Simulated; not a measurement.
**ZnSe: a failed or faulty run and its cure**

System: ZnSe (Pmm2, 8 atoms in the cell).
Method of the first run: DFT, PBE, plane waves, PAW, no spin polarisation.

The structure derives from an entry of the Crystallography Open Database. The run did not end well. Text and figures count atoms from 1; the logs count them from 0 in places.

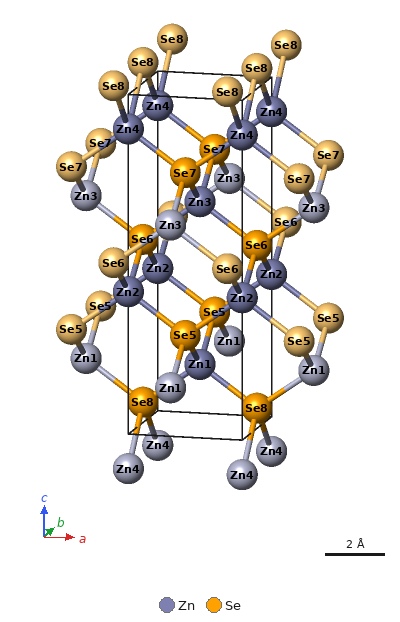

Figure 1. The input geometry (ball-and-stick view of the cell of the calculation, seen slightly off an axis; neighbours outside the cell are drawn fainter; atoms are numbered from 1 in the order of the input). An atom can appear more than once, as a periodic image.

## Input, the first run
```yaml
crystal:
  lattice:
    - [-2.8659201399, -2.8659201399, 0.0]
    - [2.8659201399, -2.8659201399, 0.0]
    - [0.0, 0.0, 11.9636805597]
  atoms:
    - { symbol: Zn, position: [0.5, 0.5, 0.1796637827] }
    - { symbol: Zn, position: [0.0, 0.0, 0.4192154931] }
    - { symbol: Zn, position: [0.5, 0.5, 0.6587672034] }
    - { symbol: Zn, position: [0.0, 0.0, 0.8983189137] }
    - { symbol: Se, position: [0.5, 0.0, 0.2994396379] }
    - { symbol: Se, position: [0.0, 0.5, 0.5389913482] }
    - { symbol: Se, position: [0.5, 0.0, 0.7785430586] }
    - { symbol: Se, position: [0.0, 0.5, 0.0598879276] }
basis:
  ecutwfc: 420
kpoints:
  mp_grid: { grid: [7, 7, 3] }
hamiltonian:
  xc: pbe
scf:
  occupations: { method: gaussian, width: 0.05 }
  max_iter: 1
output:
  forces: true
  eigenvalues: true
  stress: true
```

Command:
```bash
dft run input.yaml --threads 2 --pin off --max-ram 5120MiB --backend cpu --events-out ev --progress --plain --runs-dir out
```

Hardware: 2 threads of Intel Xeon (Granite Rapids), 192 GiB of memory available, shared host.

## Output, shortened to warnings, some set-up lines, iterations and results (the first run)
```
Error: did not converge after 1 iterations: dr2 = 7.36e-3 (threshold 1.00e-7), under the density mixer `msr1`, which `scf.mixing.algorithm: auto` chose by the deck's other keys (type `scf.mixing.algorithm: msr1` to keep it); raise `scf.max_iter`, which need not help a stalled SCF, or adjust the mixing (`scf.mixing`) or, under a smearing, its width (`scf.occupations.width`, in either direction: …
Basis set: ecut = 420 eV, 3855 PW (Γ), exchange–correlation on 60×60×160 points (8 copies of the dense FFT grid, shifted against one another)
Symmetry: 4 space group operations
k-points: 32 of 147 (time reversal used)
Initial density: superposition of atomic densities (neutral atoms: chi_scale 0, normalization atom), corrected by the library's trained network
[...]
SCF iter   1: F=—  HF=-35157.700947 eV  |F-HF|=—  |Δ(HF+E_count)|=         —  Δρ=9.91e-4  dr2=7.36e-3  ethr=1.77e-3  ⟨swp⟩=5.7  Hψ=21164  notcnv=0
preconditioner: auto → Resta (q_TF=auto, 2.484 Å⁻¹)  ε∞=5.3  [insulator: Δε(μ)=0.606 eV  Ē_g=10.800 eV  σ=0.050 eV  W_gap=1.00  n_scr=56 (ndim 8)  ℏωp=22.5 eV  f_vac=0.140  D(μ)=0.00/eV (n_scr^D=0)  ε∞_Penn≈5.3]
[...]
```

### What should be changed in this input?

The input was spoiled on purpose: too few SCF iterations. The cap is below what the field needs. The run did not converge: “did not converge after 1 iterations: dr2 = 7.36e-3 (threshold 1.00e-7), under the density mixer `msr1`, which `scf.mixing.algorithm: auto` chose by the deck's other keys (type `scf.mixing.algorithm: msr1` to keep it) …” Its last values aren't those of a finished run.

A run of the same system that converges differs from this input as follows (lines with − go, lines with + come):
```diff
-  max_iter: 1
```

## Output, shortened to warnings, some set-up lines, iterations and results (the second run)
```
Basis set: ecut = 420 eV, 3855 PW (Γ), exchange–correlation on 60×60×160 points (8 copies of the dense FFT grid, shifted against one another)
Symmetry: 4 space group operations
k-points: 32 of 147 (time reversal used)
Initial density: superposition of atomic densities (neutral atoms: chi_scale 0, normalization atom), corrected by the library's trained network
[...]
SCF iter   1: F=—  HF=-35157.701061 eV  |F-HF|=—  |Δ(HF+E_count)|=         —  Δρ=9.29e-4  dr2=6.64e-3  ethr=1.77e-3  ⟨swp⟩=6.4  Hψ=8748  notcnv=0  defer=16
SCF iter   2: F=—  HF=-35157.700016 eV  |F-HF|=—  |Δ(HF+E_count)|=   1.04e-3  Δρ=5.28e-4  dr2=1.58e-3  ethr=5.93e-6  ⟨swp⟩=2.0  Hψ=2908  notcnv=0  defer=64
SCF iter   3: F=—  HF=-35157.699995 eV  |F-HF|=—  |Δ(HF+E_count)|=   2.12e-5  Δρ=2.85e-4  dr2=1.34e-4  ethr=1.41e-6  ⟨swp⟩=2.0  Hψ=3281  notcnv=0  defer=7
SCF iter   4: F=—  HF=-35157.699941 eV  |F-HF|=—  |Δ(HF+E_count)|=   5.40e-5  Δρ=1.27e-4  dr2=3.80e-5  ethr=1.20e-7  ⟨swp⟩=2.0  Hψ=3281  notcnv=0  defer=7
SCF iter   5: F=—  HF=-35157.699975 eV  |F-HF|=—  |Δ(HF+E_count)|=   3.36e-5  Δρ=7.71e-5  dr2=1.36e-5  ethr=3.39e-8  ⟨swp⟩=2.0  Hψ=3281  notcnv=0  defer=7
SCF iter   6: F=—  HF=-35157.699977 eV  |F-HF|=—  |Δ(HF+E_count)|=   2.83e-6  Δρ=2.51e-5  dr2=2.34e-6  ethr=1.22e-8  ⟨swp⟩=2.0  Hψ=3281  notcnv=0  defer=7
SCF iter   7: F=—  HF=-35157.699980 eV  |F-HF|=—  |Δ(HF+E_count)|=   2.93e-6  Δρ=1.04e-5  dr2=2.75e-7  ethr=2.09e-9  ⟨swp⟩=2.0  Hψ=3761  notcnv=0  defer=7
SCF iter   8: F=—  HF=-35157.699981 eV  |F-HF|=—  |Δ(HF+E_count)|=   4.67e-7  Δρ=8.92e-6  dr2=1.11e-7  ethr=8.93e-11  ⟨swp⟩=9.2  Hψ=9288  notcnv=0
SCF iter   9: F=-35157.699981 eV  HF=-35157.699981 eV  |F-HF|=1.92e-9  |Δ(HF+E_count)|=   2.76e-8  Δρ=2.68e-6  dr2=1.37e-8  ethr=8.93e-11  ⟨swp⟩=4.5  Hψ=7985  notcnv=0
SCF 1 converged in 9 iterations: F = -35157.699981 eV  dr2 = 1.37e-8
SCF converged after 9 iterations
Free energy (F): -35157.699981 eV
Harris-Foulkes:  -35157.699981 eV  (|F-HF|=1.92e-9)
Internal energy: -35157.699981 eV  (E = F + TS)
E sigma→0 (E₀):  -35157.699981 eV
Fermi energy:    6.401731 eV
--- Per-component energies (eV) ---
  E_band       = -1618.498298
  E_kinetic    = 994.275562
  E_local      = -18190.536583  (includes V_loc(G=0)·N_el)
  E_nonlocal   = 75.991589
  E_hartree    = 8408.019359
  E_xc         = -962.142781
  E_vxc        = -595.941804  (∫ρ·V_xc dr)
  E_paw        = -14960.559745  (= ΣΔE_a)
  E_vpaw       = -718.327898  (= ΣTr[D̂ρ^β])
  E_aug_tail   = -0.003726  (compensation charges beyond the density's cutoff)
  E_ewald      = -10522.743656
  E_smearing   = -0.000000  (= −TS)
  E_closure    = -0.000000  (closes the sum)
  Σ components = -35157.699981   (vs F -35157.699981, Δ=0.00e0)
--- Forces (eV/Å), atoms counted from 1 ---
  atom   1  Zn     0.00000000    -0.00000000    -0.32918848
  atom   2  Zn     0.00000000     0.00000000    -0.17063661
  atom   3  Zn     0.00000000     0.00000000    -0.17489394
  atom   4  Zn     0.00000000     0.00000000     1.26648417
  atom   5  Se    -0.00000000     0.00000000     0.16924334
  atom   6  Se    -0.00000000    -0.00000000     0.17512548
  atom   7  Se    -0.00000000    -0.00000000     0.36732011
  atom   8  Se    -0.00000000     0.00000000    -1.30345700
  max |Σ_I F_I| component: 2.93e-6 eV/Å
--- Stress (GPa, compression-positive) ---
       -0.824925       0.097169       0.000000
        0.097169      -0.824925       0.000000
       -0.000000       0.000000      -2.936573
  P = ⅓ Tr σ = -1.5288 GPa (-15.288 kbar)
```

## The two runs side by side

```tsv
quantity	the first run	the second run
outcome	not converged	converged
free energy per atom (eV)	–	−4394.7125
gap on the mesh (eV)	–	0.60
pressure (GPa)	–	−1.53
volume per atom (Å³)	–	24.57
largest force (eV/Å)	–	1.303
SCF iterations	–	9
irreducible k-points	–	32
plane waves at Γ	–	3855
wall time (shared host)	5.1 s	13 s
```
